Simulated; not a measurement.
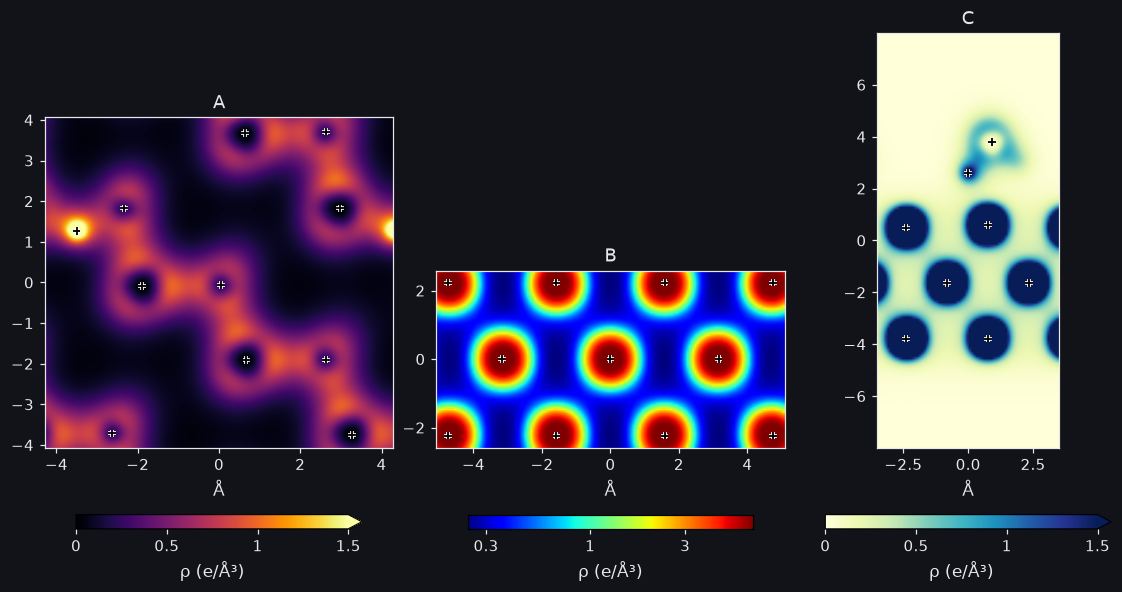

The valence charge density (pseudo) of 3 systems, each on a plane through atoms (crosses mark nuclei in the plane).

Computed with DFT PBE, scalar-relativistic, plane waves, PAW.

System 1: Mo, the (101̄) plane of the conventional cell. Space group Im-3m; computed without spin polarisation.

System 2: B16P16H (cell charge +1, with a compensating background) (cell with a defect), the (001) plane of the calculation cell. 

```yaml
crystal:
  lattice:
    - [4.54819, 4.54819, -4.54819]
    - [-4.54819, -4.54819, -4.54819]
    - [-4.54819, 4.54819, 4.54819]
  atoms:
    - { symbol: B, position: [0.25371, 0.50171, 0.25780] }
    - { symbol: B, position: [0.50317, 0.25218, 0.25877] }
    - { symbol: B, position: [0.75324, 0.00122, 0.25679] }
    - { symbol: B, position: [0.75565, 0.50773, 0.75724] }
    - { symbol: B, position: [0.00439, 0.50280, 0.50749] }
    - { symbol: B, position: [0.25478, 0.25170, 0.50569] }
    - { symbol: B, position: [0.49423, 0.99727, 0.50180] }
    - { symbol: B, position: [0.75458, 0.75290, 0.50682] }
    - { symbol: B, position: [0.00146, 0.75057, 0.25563] }
    - { symbol: B, position: [0.50611, 0.50316, 0.00869] }
    - { symbol: B, position: [0.75003, 0.25274, 0.01268] }
    - { symbol: B, position: [0.03982, 0.25297, 0.75722] }
    - { symbol: B, position: [0.25862, 0.99912, 0.75724] }
    - { symbol: B, position: [0.50490, 0.75198, 0.75726] }
    - { symbol: B, position: [0.00503, 0.00334, 0.00771] }
    - { symbol: B, position: [0.25416, 0.75258, 0.00707] }
    - { symbol: P, position: [0.25990, 0.50709, 0.01249] }
    - { symbol: P, position: [0.50089, 0.25219, 0.01011] }
    - { symbol: P, position: [0.75333, 0.00150, 0.00631] }
    - { symbol: P, position: [0.75389, 0.50202, 0.50573] }
    - { symbol: P, position: [0.00395, 0.50294, 0.25740] }
    - { symbol: P, position: [0.25439, 0.25243, 0.25738] }
    - { symbol: P, position: [0.50383, 0.00283, 0.25720] }
    - { symbol: P, position: [0.75411, 0.75223, 0.25707] }
    - { symbol: P, position: [0.00539, 0.75356, 0.00876] }
    - { symbol: P, position: [0.50228, 0.50209, 0.75724] }
    - { symbol: P, position: [0.71544, 0.25274, 0.75734] }
    - { symbol: P, position: [0.00498, 0.25194, 0.50200] }
    - { symbol: P, position: [0.24778, 0.99922, 0.50426] }
    - { symbol: P, position: [0.50426, 0.75248, 0.50822] }
    - { symbol: P, position: [0.01112, 0.99511, 0.75729] }
    - { symbol: P, position: [0.25556, 0.75013, 0.75728] }
    - { symbol: H, position: [0.86593, 0.17713, 0.75364] }
```

System 3: Mo12PH3 (slab), the (11̄0) plane of the calculation cell, a cut from vacuum to vacuum. Computed without spin polarisation.

```
Mo P H
1.0
     5.47404    0.00000    0.00000
    -1.82468    5.16098    0.00000
     0.00000    0.00000   24.03334
Mo P H
12 1 3
Direct
  0.25000 0.25000 0.33287
  0.25000 0.75000 0.33287
  0.75000 0.25000 0.33287
  0.75000 0.75000 0.33287
  0.49830 0.50216 0.42231
  0.50083 0.00126 0.42196
  0.99897 0.49943 0.42225
  0.00160 0.99875 0.42227
  0.74845 0.74966 0.51042
  0.74860 0.24867 0.51095
  0.24834 0.74886 0.51522
  0.24950 0.25000 0.51039
  0.25323 0.79137 0.64778
  0.11827 0.63868 0.59851
  0.37994 0.02379 0.61634
  0.47130 0.70322 0.64454
```

Which map belongs to which system?

Panel A is system 2, B16P16H: the plane holds B, P and H. B–H (1.29 Å): ρ is about 0.8 e/Å³ halfway. Panel B is system 1, Mo: the plane holds Mo. Mo–Mo (2.74 Å): ρ at the midpoint is about 0.37 e/Å³. Panel C is system 3, Mo12PH3: the plane holds Mo, P and H. Mo–H (2.14 Å): the density is about 0.43 e/Å³ at the midpoint.

Wall time of the runs: PBE cell relaxation, 3.3 s; PBE relaxation (2 runs, 16 to 33 atoms), 94 s to 7.9 min each. They ran on 4 threads of Arm Neoverse V1. Launch command of the longest: `dft run input.yaml --threads 4 --pin off --max-ram 12288MiB --backend cpu --events-out ev --progress --plain --runs-dir out`. The times give a sense of scale, and aren't a controlled comparison. The hosts were shared, so the times are rough. The program was a development build.
